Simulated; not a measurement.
# WC (Fm-3m): convergence with wavefunction cutoff

Aim: find how far wavefunction cutoff must go before the results for WC settle, at LDA. This setting moves, with any that are tied to it; all else stays.

Everything below comes from runs of the program. Logs are shortened: lines on timing, memory, paths and dates and some standing lists are left out, and cuts for length are marked.

## (1) Starting point

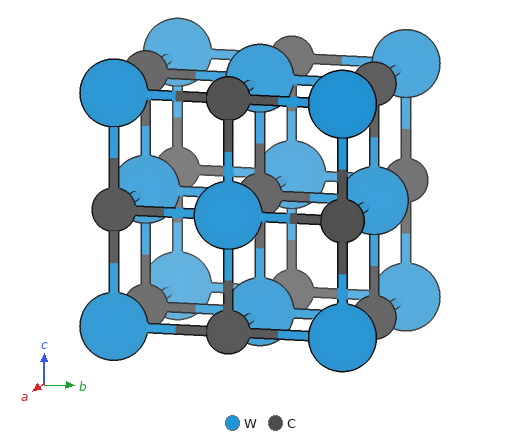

The structure, seen slightly off an axis (tungsten blue, carbon dark grey).

The cell is a database's computed one.

## (2) With wavefunction cutoff 200 eV

File input.yaml:

```yaml
crystal:
  lattice:
    - [0.0, 2.192684, 2.192684]
    - [2.192684, 0.0, 2.192684]
    - [2.192684, 2.192684, 0.0]
  atoms:
    - { symbol: W, position: [0.0, 0.0, 0.0] }
    - { symbol: C, position: [0.5, 0.5, 0.5] }
hamiltonian:
  xc: lda
  pseudopotentials: { kind: paw }
kpoints:
  mp_grid: { grid: [9, 9, 9] }
scf:
  occupations: { method: methfessel_paxton, width: 0.05 }
output:
  forces: true
  stress: true
  eigenvalues: true
basis:
  ecutwfc: "200 eV"
```

Potentials or basis: built-in PAW.

Command:

```sh
dft run input.yaml --threads 2 --pin off --max-ram 5632MiB --backend cpu --events-out ev --progress --plain --runs-dir out
```

Wall time 0.38 s (2 threads of Arm Neoverse V2, shared host); peak memory 0.24 GiB.

Results:

```yaml
Free_energy: -10367.2948 eV
Pressure: -18.5 GPa
Band_gap_on_the_k_mesh: none (metal or under the smearing width)
```

## (3) With wavefunction cutoff 250 eV

Edit input.yaml of step 2 so:

```diff
@@ -20,2 +20,2 @@
 basis:
-  ecutwfc: "200 eV"
+  ecutwfc: "250 eV"
```

Potentials or basis: built-in PAW.

Command:

```sh
dft run input.yaml --threads 2 --pin off --max-ram 5632MiB --backend cpu --events-out ev --progress --plain --runs-dir out
```

Wall time 0.43 s (2 threads of Arm Neoverse V2, shared host); peak memory 0.24 GiB.

What came out:

```
Free energy            : -10371.2834 eV
Pressure               : -18.6 GPa
Band gap on the k mesh : none (metal or under the smearing width)
```

## (4) With wavefunction cutoff 300 eV

Edit input.yaml of step 3 so:

```diff
@@ -20,2 +20,2 @@
 basis:
-  ecutwfc: "250 eV"
+  ecutwfc: "300 eV"
```

Command:

```sh
dft run input.yaml --threads 2 --pin off --max-ram 5632MiB --backend cpu --events-out ev --progress --plain --runs-dir out
```

It took 0.42 s on 2 threads of Arm Neoverse V2, shared host; peak memory 0.25 GiB.

What came out:

```yaml
Free_energy: -10372.1590 eV
Pressure: -14.7 GPa
Band_gap_on_the_k_mesh: none (metal or under the smearing width)
```

## (5) With wavefunction cutoff 350 eV

Edit input.yaml of step 4 so:

```diff
@@ -20,2 +20,2 @@
 basis:
-  ecutwfc: "300 eV"
+  ecutwfc: "350 eV"
```

Command:

```sh
dft run input.yaml --threads 2 --pin off --max-ram 5632MiB --backend cpu --events-out ev --progress --plain --runs-dir out
```

Run time: 0.46 s. Hardware: 2 threads of Arm Neoverse V2, shared host; peak memory 0.25 GiB.

What came out:

| Quantity | Value |
| --- | --- |
| Free energy | -10372.3300 eV |
| Pressure | -15.5 GPa |
| Band gap on the k mesh | none (metal or under the smearing width) |

## (6) With wavefunction cutoff 400 eV

Edit input.yaml of step 5 so:

```diff
@@ -20,2 +20,2 @@
 basis:
-  ecutwfc: "350 eV"
+  ecutwfc: "400 eV"
```

Potentials or basis: built-in PAW.

Command:

```sh
dft run input.yaml --threads 2 --pin off --max-ram 5632MiB --backend cpu --events-out ev --progress --plain --runs-dir out
```

It took 0.58 s on 2 threads of Arm Neoverse V2, shared host; peak memory 0.26 GiB.

The run converged. Its results:

- Free energy: -10372.3633 eV
- Pressure: -15.6 GPa
- Band gap on the k mesh: none (metal or under the smearing width)

## (7) With wavefunction cutoff 450 eV

Edit input.yaml of step 6 so:

```diff
@@ -20,2 +20,2 @@
 basis:
-  ecutwfc: "400 eV"
+  ecutwfc: "450 eV"
```

Command:

```sh
dft run input.yaml --threads 2 --pin off --max-ram 5632MiB --backend cpu --events-out ev --progress --plain --runs-dir out
```

Wall time 0.59 s (2 threads of Arm Neoverse V2, shared host); peak memory 0.26 GiB.

Results (log left out):

```yaml
Free_energy: -10372.3712 eV
Pressure: -15.6 GPa
Band_gap_on_the_k_mesh: none (metal or under the smearing width)
```

## (8) With wavefunction cutoff 500 eV

Edit input.yaml of step 7 so:

```diff
@@ -20,2 +20,2 @@
 basis:
-  ecutwfc: "450 eV"
+  ecutwfc: "500 eV"
```

Command:

```sh
dft run input.yaml --threads 2 --pin off --max-ram 5632MiB --backend cpu --events-out ev --progress --plain --runs-dir out
```

Run time: 0.63 s. Hardware: 2 threads of Arm Neoverse V2, shared host; peak memory 0.27 GiB.

The run converged. Its results:

```
Free energy            : -10372.3724 eV
Pressure               : -15.6 GPa
Band gap on the k mesh : none (metal or under the smearing width)
```

## (9) With wavefunction cutoff 600 eV

Edit input.yaml of step 8 so:

```diff
@@ -20,2 +20,2 @@
 basis:
-  ecutwfc: "500 eV"
+  ecutwfc: "600 eV"
```

Potentials or basis: built-in PAW.

Command:

```sh
dft run input.yaml --threads 2 --pin off --max-ram 5632MiB --backend cpu --events-out ev --progress --plain --runs-dir out
```

Wall time 0.78 s (2 threads of Arm Neoverse V2, shared host); peak memory 0.28 GiB.

It converged, with:

```
Free energy            : -10372.3728 eV
Pressure               : -15.6 GPa
Band gap on the k mesh : none (metal or under the smearing width)
```

## (10) With wavefunction cutoff 800 eV

Edit input.yaml of step 9 so:

```diff
@@ -20,2 +20,2 @@
 basis:
-  ecutwfc: "600 eV"
+  ecutwfc: "800 eV"
```

Potentials or basis: built-in PAW.

Command:

```sh
dft run input.yaml --threads 2 --pin off --max-ram 5632MiB --backend cpu --events-out ev --progress --plain --runs-dir out
```

The program printed:

```text
Warning: RAYON_NUM_THREADS=2 ignored (pool sized by the plan → 2); use --threads N
Engine: dft, aarch64-unknown-linux-gnu
Pseudopotentials: kind: paw
Pseudopotential: W, paw, valence charge 14, recommended cutoff 420 eV (normal), W.paw
Pseudopotential: C, paw, valence charge 4, recommended cutoff 420 eV (normal), C.paw
Functional definition: SPW92
  exchange = slater_x
  correlation = pw_c
Crystal: 2 atoms, lattice volume = 21.084 Å³
Basis set: ecut = 800 eV, 1067 PW (Γ)
Bands: 13, of which v1, the nominal top of the filled ones, is band 9 counted from 1 (8 counted from 0)
Symmetry: 48 space group operations
Space group: Fm-3m (ITA 225), of the structure as read, at distance tolerance 2.8e-5 Å
k-points: 35 of 729
Non-local potential: W, projectors of the file, l = 0: 3, l = 1: 2, l = 2: 2, l = 3: 1
Non-local potential: C, projectors of the file, l = 0: 2, l = 1: 2, l = 2: 1
PAW form: soft (Blöchl's): semilocal exchange-correlation on the pseudo side does not see the compensation charge
PAW frozen core: W, regenerated for the run's functional, and the local potential with it (the file was generated under x = pbe(κ = 0.804, μ = 0.2195149727645171), c = pbe(β = 0.06672455060314922))
PAW frozen core: C, regenerated for the run's functional, and the local potential with it (the file was generated under x = pbe(κ = 0.804, μ = 0.2195149727645171), c = pbe(β = 0.06672455060314922))
PAW one-centre angular grid: W, 590 points (default); XC on 64 Gauss nodes
PAW one-centre angular grid: C, 110 points (default); XC on 64 Gauss nodes
Initial density: superposition of atomic densities (neutral atoms: chi_scale 0, normalization atom), corrected by the library's trained network
Initial wavefunctions: pseudopotential atomic-orbital guess
Functional: x = slater, c = lda
SCF iter   1: F=—  HF=-10372.375356 eV  |F-HF|=—  |Δ(HF+E_count)|=         —  Δρ=7.21e-3  dr2=1.02e-2  ethr=1.77e-3  ⟨swp⟩=5.6  Hψ=5432  notcnv=0  defer=31
automatic band count: the SCF goes on with 17 bands, as 13 were too few: the levels above may hold too much charge
preconditioner: auto → none  [insulator: Δε(μ)=0.053 eV  Ē_g=14.479 eV  σ=0.050 eV  W_gap=0.77  n_scr=8 (ndim 8)  ℏωp=25.6 eV  f_vac=0.000  D(μ)=3.03/eV (n_scr^D=58)  ε∞_Penn≈4.1]
SCF iter   2: F=—  HF=-10372.373750 eV  |F-HF|=—  |Δ(HF+E_count)|=   1.61e-3  S|Δr|=    0.00e0  Δρ=3.68e-3  dr2=2.67e-3  ethr=5.69e-5  ⟨swp⟩=1.0  Hψ=875  notcnv=0  defer=34
SCF iter   3: F=—  HF=-10372.373264 eV  |F-HF|=—  |Δ(HF+E_count)|=   4.86e-4  S|Δr|=    0.00e0  Δρ=1.96e-4  dr2=3.67e-6  ethr=1.48e-5  ⟨swp⟩=1.5  Hψ=555  notcnv=0  defer=34
SCF iter   4: F=—  HF=-10372.373260 eV  |F-HF|=—  |Δ(HF+E_count)|=   3.27e-6  S|Δr|=    0.00e0  Δρ=6.54e-5  dr2=1.01e-6  ethr=5.56e-10  ⟨swp⟩=9.7  Hψ=3378  notcnv=0
SCF iter   5: F=-10372.373260 eV  HF=-10372.373260 eV  |F-HF|=9.29e-9  |Δ(HF+E_count)|=   2.89e-7  S|Δr|=    0.00e0  Δρ=1.49e-5  dr2=1.99e-8  ethr=5.56e-10  ⟨swp⟩=3.8  Hψ=2360  notcnv=0
SCF 1 converged in 5 iterations: F = -10372.373260 eV  dr2 = 1.99e-8
SCF converged after 5 iterations
Stability not checked: this state was not tested for a lower state beside it, because cold or Methfessel-Paxton smearing, or corrected tetrahedra, fill the levels in a way that the test cannot read (fill_not_monotonic; see scf.lower_state_search)
Free energy (F): -10372.373260 eV
Harris-Foulkes:  -10372.373260 eV  (|F-HF|=9.29e-9)
Internal energy: -10372.373191 eV  (E = F + TS)
E sigma→0 (E₀):  -10372.373243 eV
Entropy (-TS):   -0.000069 eV (-0.034 meV/atom)
Fermi energy:    21.281764 eV
--- Per-component energies (eV) ---
  E_band       = -67.065385
  E_kinetic    = 541.512371
  E_local      = -668.266749  (includes V_loc(G=0)·N_el)
  E_nonlocal   = 33.188524
  E_hartree    = 231.576698
  E_xc         = -313.632101
  E_vxc        = -299.390874  (∫ρ·V_xc dr)
  E_paw        = -8400.920229  (= ΣΔE_a)
  E_vpaw       = -137.259407  (= ΣTr[D̂ρ^β])
  E_aug_tail   = -0.000005  (compensation charges beyond the density's cutoff)
  E_ewald      = -1796.177684
  E_core_change = 0.345985  (= ΣΔE_core)
  E_smearing   = -0.000069  (= −TS)
  E_closure    = 0.000000  (closes the sum)
  Σ components = -10372.373260   (vs F -10372.373260, Δ=0.00e0)
--- Forces (eV/Å), atoms counted from 1 ---
  atom   1  W     -0.00000000     0.00000000    -0.00000000
  atom   2  C      0.00000000     0.00000000     0.00000000
  max |Σ_I F_I| component: 1.13e-30 eV/Å
--- Stress (GPa, compression-positive) ---
      -15.645477      -0.000000      -0.000000
       -0.000000     -15.645477       0.000000
        0.000000      -0.000000     -15.645477
  P = ⅓ Tr σ = -15.6455 GPa (-156.455 kbar)
--- Band table (eV; the first three rows and the last of 35) ---
  k-point 0: bands = ["-53.8910", "-17.9094", "-17.9094", "-17.9094", "5.7610", "18.6657", "18.6657", "18.6657", "20.3712", "20.3712", "20.3712", "20.4411", "20.4411", "27.9836", "31.1777", "44.6846", "44.6846"]
  k-point 1: bands = ["-53.8866", "-17.9813", "-17.9171", "-17.9171", "6.1059", "17.6055", "18.0662", "18.0662", "19.3015", "19.3015", "20.7833", "22.7790", "22.7790", "28.5840", "31.9565", "41.5765", "42.8186"]
  k-point 2: bands = ["-53.8756", "-18.1596", "-17.9366", "-17.9366", "7.0679", "15.7470", "16.5583", "16.5583", "20.0729", "20.0729", "21.3136", "25.3989", "25.3989", "29.6590", "33.4644", "38.7457", "39.3485"]
  k-point 34: bands = ["-53.8420", "-18.3184", "-18.2460", "-18.1072", "8.9492", "14.6751", "15.3921", "15.7483", "21.3771", "22.1775", "23.7478", "25.0138", "26.7298", "32.7700", "33.4749", "34.4873", "37.5347"]
```

Wall time 0.93 s (2 threads of Arm Neoverse V2, shared host); peak memory 0.3 GiB.

What came out:

- Free energy: -10372.3733 eV
- Pressure: -15.6 GPa
- Band gap on the k mesh: none (metal or under the smearing width)

## (11) Summary

| wavefunction cutoff | energy less the tightest run, at zero smearing (meV/atom) | pressure (GPa) | SCF cycles | CPU time (s) | peak memory (GiB) |
| --- | --- | --- | --- | --- | --- |
| 200 eV | 2539.29 | -18.46 | 6 | 0.6 | 0.24 |
| 250 eV | 544.98 | -18.58 | 6 | 0.69 | 0.24 |
| 300 eV | 107.13 | -14.70 | 5 | 0.69 | 0.25 |
| 350 eV | 21.63 | -15.52 | 5 | 0.75 | 0.25 |
| 400 eV | 4.98 | -15.59 | 5 | 1 | 0.26 |
| 450 eV | 1.02 | -15.62 | 5 | 1 | 0.26 |
| 500 eV | 0.41 | -15.64 | 5 | 1.1 | 0.27 |
| 600 eV | 0.24 | -15.64 | 5 | 1.4 | 0.28 |
| 800 eV | 0.00 | -15.65 | 5 | 1.7 | 0.3 |

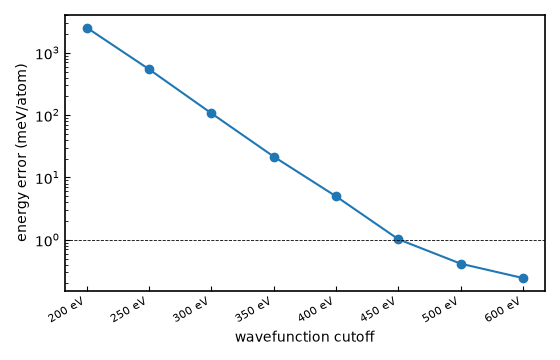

Size of the energy error against the tightest run, which is left out; errors under 0.01 meV/atom are drawn at 0.01, and the dashed line marks 1 meV/atom.

Against the tightest run, the energy stays within 1 meV/atom from 500 eV on; the pressure stays within 0.1 GPa from 400 eV on. The tightest run that finished is the yardstick and may itself not be fully converged.

Caveats: so large a pressure means that the cell lies far from this level's equilibrium, or that cutoff or potentials fall short.
